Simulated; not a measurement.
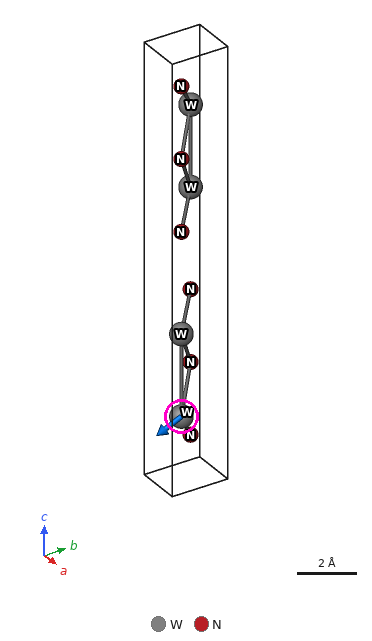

Energy scan for a crystal of W2N3 (P6_3/mmc), in which W1 (one in each cell of 10 atoms) is moved towards the nearest copy of atom 6 (N) at 2.009 Å, all else fixed. The picture shows the reference cell. The blue arrows give the direction of positive displacement. The ringed atoms are those of the scanned coordinate. The picture is a ball-and-stick view of the cell of the calculation, seen slightly off an axis.

Computed with DFT PBE+D3(BJ), scalar-relativistic, plane waves, PAW. Set-up: plane-wave cutoff 420 eV; k-point mesh 18 × 18 × 4; occupations gaussian; smearing width 0.15 eV; no spin polarisation. Energies (free energies at the smearing named) are counted from the relaxed crystal.

The input:
```yaml
crystal:
  lattice:
    - [2.8946962204, 0.0, 0.0]
    - [-1.4473481102, 2.5068804631, 0.0]
    - [0.0, 0.0, 15.3045661631]
  atoms:
    - { symbol: W, position: [0.6666666667, 0.3333333333, 0.1546446991] }
    - { symbol: W, position: [0.3333333333, 0.6666666667, 0.8453553009] }
    - { symbol: W, position: [0.3333333333, 0.6666666667, 0.6546446991] }
    - { symbol: W, position: [0.6666666667, 0.3333333333, 0.3453553009] }
    - { symbol: "N", position: [0.6666666667, 0.3333333333, 0.9182231565] }
    - { symbol: "N", position: [0.3333333333, 0.6666666667, 0.0817768435] }
    - { symbol: "N", position: [0.3333333333, 0.6666666667, 0.4182231565] }
    - { symbol: "N", position: [0.6666666667, 0.3333333333, 0.5817768435] }
    - { symbol: "N", position: [0.6666666667, 0.3333333333, 0.75] }
    - { symbol: "N", position: [0.3333333333, 0.6666666667, 0.25] }
basis:
  ecutwfc: 420
kpoints:
  mp_grid: { grid: [18, 18, 4] }
hamiltonian:
  xc: pbe
  dispersion: d3bj
scf:
  occupations: { method: gaussian, width: 0.15 }
output:
  forces: true
  stress: true
  eigenvalues: true
```

Command:
```bash
dft run input.yaml --threads 2 --pin off --max-ram 5120MiB --backend cpu --events-out ev --progress --plain --runs-dir out
```

> What energies does the calculation give (the displacement: −0.100, −0.050, 0.000, 0.025, 0.075 Å)?

| displacement (Å) | E − E(ref) (meV/cell) |
| --- | --- |
| −0.100 | 103.1 |
| −0.050 | 25.8 |
| 0.000 | 0.0 |
| 0.025 | 6.1 |
| 0.075 | 55.5 |

The lowest computed point lies at the displacement 0.00 Å (0.0 meV/cell). A fit over the points gives a curvature at zero of about 20 eV/Å². The distortion takes the space group from P6_3/mmc to Cm.

As a plot:

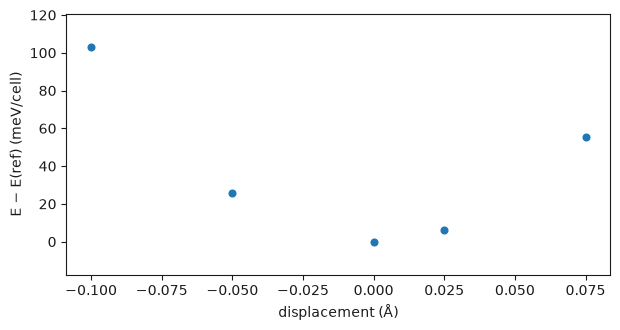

Run times: 5 of the runs behind this (PBE+D3(BJ) single point; inputs of 10 atoms) took 52 s to 2.5 min of wall time each (median 1.7 min), on 2 threads of Arm Neoverse V1 or Intel Xeon at 2.5 GHz (Skylake/Cascade Lake). The hosts were shared with other jobs. The program was a development build.
